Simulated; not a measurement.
**A Fermi-surface study of HfCr₂ (space group Fd-3m, No. 227)**

The calculation's input:

```yaml
crystal:
  lattice:
    - [0.0, 3.52457788, 3.52457788]
    - [3.52457788, 0.0, 3.52457788]
    - [3.52457788, 3.52457788, 0.0]
  atoms:
    - { symbol: Hf, position: [0.0, 0.0, 0.0] }
    - { symbol: Hf, position: [0.25, 0.25, 0.25] }
    - { symbol: Cr, position: [0.625, 0.625, 0.625] }
    - { symbol: Cr, position: [0.125, 0.625, 0.625] }
    - { symbol: Cr, position: [0.625, 0.125, 0.625] }
    - { symbol: Cr, position: [0.625, 0.625, 0.125] }
basis:
  ecutwfc: 420
kpoints:
  mp_grid: { grid: [10, 10, 10] }
hamiltonian:
  xc: pbe
  pseudopotentials: { kind: paw }
scf:
  occupations: { method: gaussian, width: 0.05 }
output:
  forces: true
  eigenvalues: true
  eigenstates:
    nscf_kmesh: { grid: [26, 26, 26] }
    top_band: c6
    de_dk: true
    localisation: true
  stress: true
checkpoint:
  write: ck
  compress: false
  write_wavefunctions: false
  write_every: 100000
```

Command:

```sh
dft run input.yaml --threads 2 --pin off --max-ram 5120MiB --backend cpu --events-out ev --progress --plain --runs-dir out
```

These are results of DFT PBE, scalar-relativistic, plane waves, PAW; levels and slopes on a dense k mesh at the converged density, not measurements. No spin polarisation. Mesh 26×26×26, interpolated with the band slopes. The geometry was not relaxed (residual pressure 4 GPa). The cell comes from a database of computed structures, not from a measurement.

Part 1: The sheets

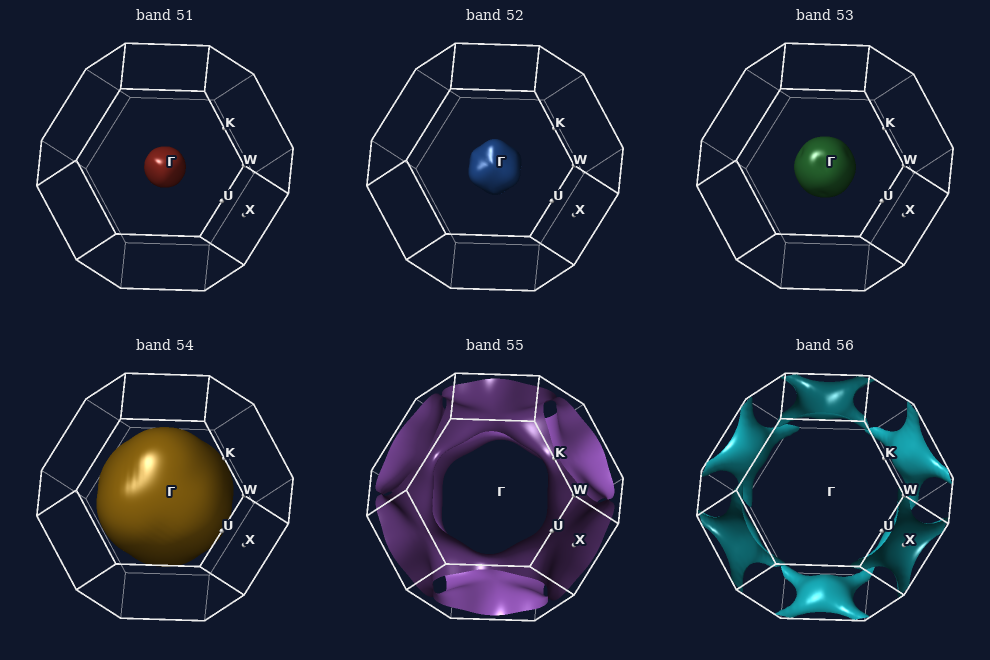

Computed Fermi surface of this crystal. Each panel holds one band. The brighter face of a sheet looks towards empty states.

Q: What does each sheet look like, and where are the electron and hole pockets?

A: Six bands cross the Fermi level; this is a three-dimensional metal.

Band 51: one hole pocket centred at Γ (0.55 % of the zone).
Band 52: one hole pocket centred at Γ (1.3 % of the zone).
Band 53: one hole pocket centred at Γ (1.8 % of the zone).
Band 54: one hole pocket centred at Γ (21 % of the zone).
Band 55: an open electron network that joins neighbouring zones in all directions (20 % of the zone).
Band 56: an open electron network that joins neighbouring zones in all directions (4.3 % of the zone).

Q: How large are the density of states and the plasma frequency?

A: The density of states at the Fermi level is 3.3 states/eV per primitive cell. The intraband plasma frequency is 4.0 eV in all directions.

Part 2: Cuts and bands

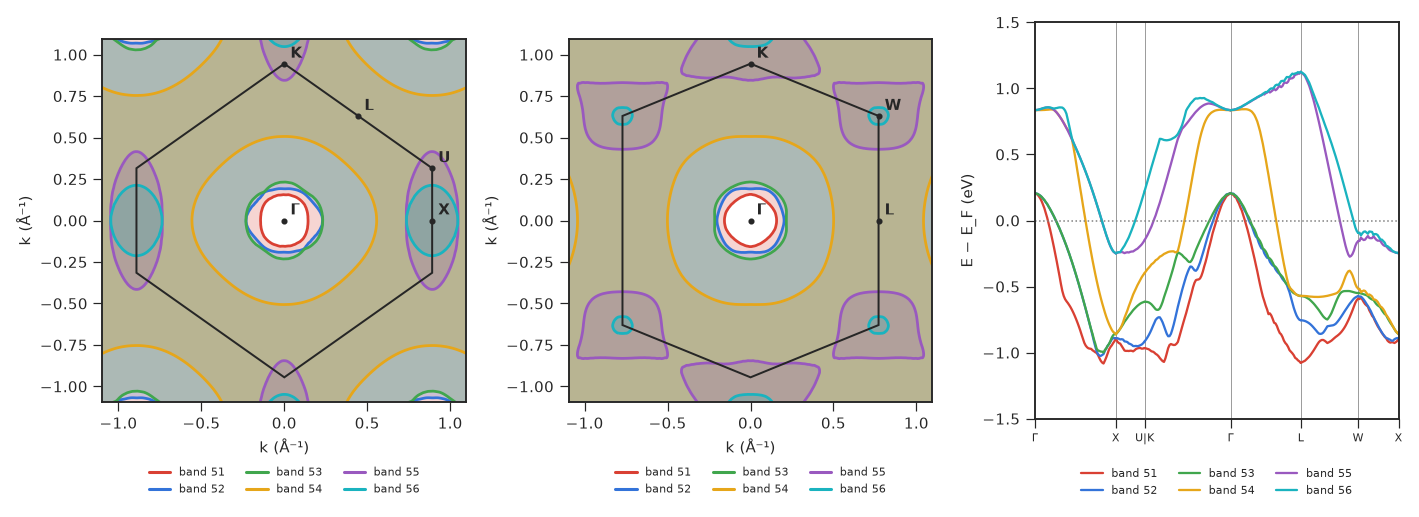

This crystal: cuts through the Fermi surface in the plane through Γ, X and L and the plane through Γ, L and W, filled states shaded, and the bands that cross the Fermi level.

Q: For each band, read its level at the labelled points (eV from the Fermi level).

A:
```json
{"band": "band 51", "Γ": "+0.21", "X": "−0.89", "L": "−1.08"}
{"band": "band 52", "Γ": "+0.21", "X": "−0.89", "L": "−0.76"}
{"band": "band 53", "Γ": "+0.21", "X": "−0.86", "L": "−0.57"}
{"band": "band 54", "Γ": "+0.83", "X": "−0.86", "L": "−0.57"}
{"band": "band 55", "Γ": "+0.83", "X": "−0.25", "L": "+1.12"}
{"band": "band 56", "Γ": "+0.83", "X": "−0.25", "L": "+1.12"}
```

Negative values are filled states.

Part 3: Nesting

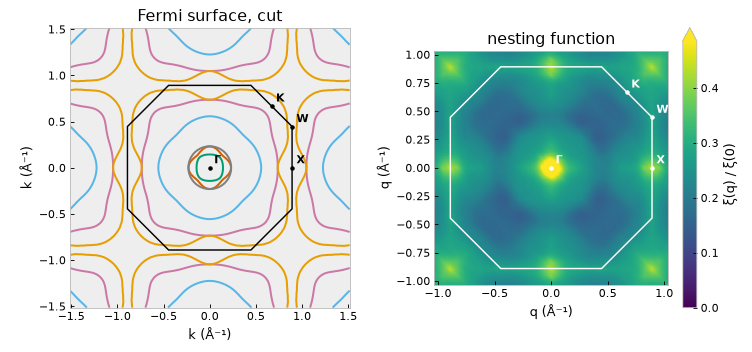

This crystal: a cut of the Fermi surface and the nesting function ξ(q) = Σ δ(ε_k) δ(ε_k+q) over all sheets (each δ a Gaussian as wide as the level changes between mesh points, at least 0.03 eV; heights depend on it), both in the plane through Γ, X and W.

Q: Where is the strongest nesting away from q = 0?

A: The highest maximum lies at X, at q = (−0.50, 0.00, −0.50) in units of the primitive reciprocal vectors. It reaches 0.44 of the value at q = 0, against a mean of 0.19. A peak of ξ alone doesn't prove an instability there.

Part 4: Speeds

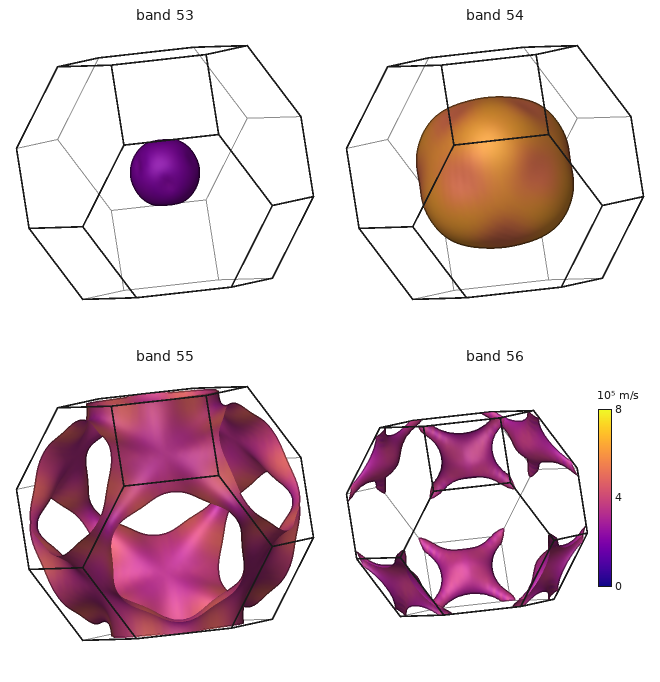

Fermi surface of this crystal (the four sheets of greatest area among six bands), coloured by the Fermi speed.

Q: How fast are the electrons on each sheet?

A: Band 53: 2.1 to 2.2 × 10⁵ m/s over most of the sheet, 2.1 × 10⁵ m/s on average over states. Band 54: 5.3 to 6.3 × 10⁵ m/s over most of the sheet, 5.9 × 10⁵ m/s on average over states. Band 55: 3.4 to 4.7 × 10⁵ m/s over most of the sheet, 3.9 × 10⁵ m/s on average over states. Band 56: 2.9 to 3.8 × 10⁵ m/s over most of the sheet, 3.4 × 10⁵ m/s on average over states.

Part 5: Weight on the atoms

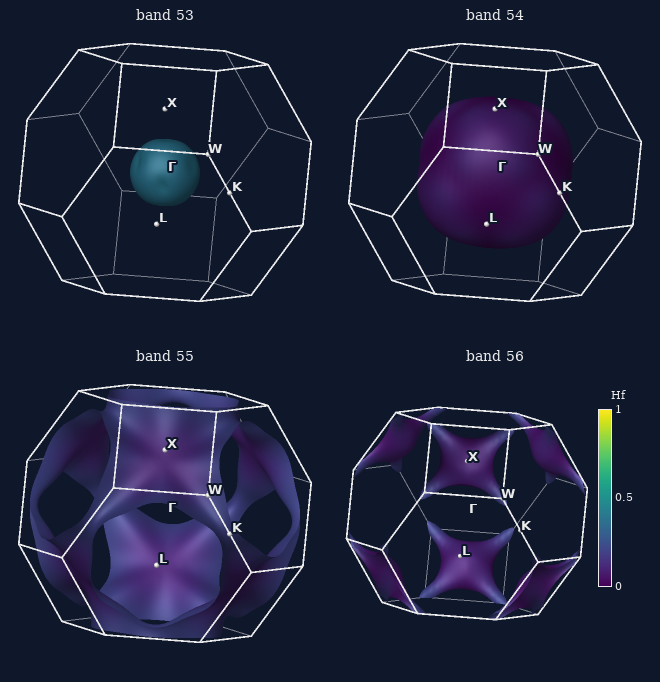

Fermi surface of this crystal (the four sheets of greatest area among six bands), coloured by the weight of the states on Hf (Voronoi cells).

Q: On which elements do the states at the Fermi level lie?

A: Band 53: Cr (62 %) and Hf (38 %). Band 54: Cr (93 %); Hf holds 7 %. Band 55: Cr (83 %) and Hf (17 %). Band 56: Cr (89 %) and Hf (11 %).

Spin-orbit coupling is left out; with Hf it can split, shift or remove sheets. A magnetic state wasn't tried and may lie lower. Necks and pockets thinner than about two mesh steps aren't resolved, so separate pockets may in truth be joined.

The run (self-consistency and the dense mesh) took 2.5 min on 2 threads of Arm Neoverse N1, on a shared host, peak memory 1.3 GiB.
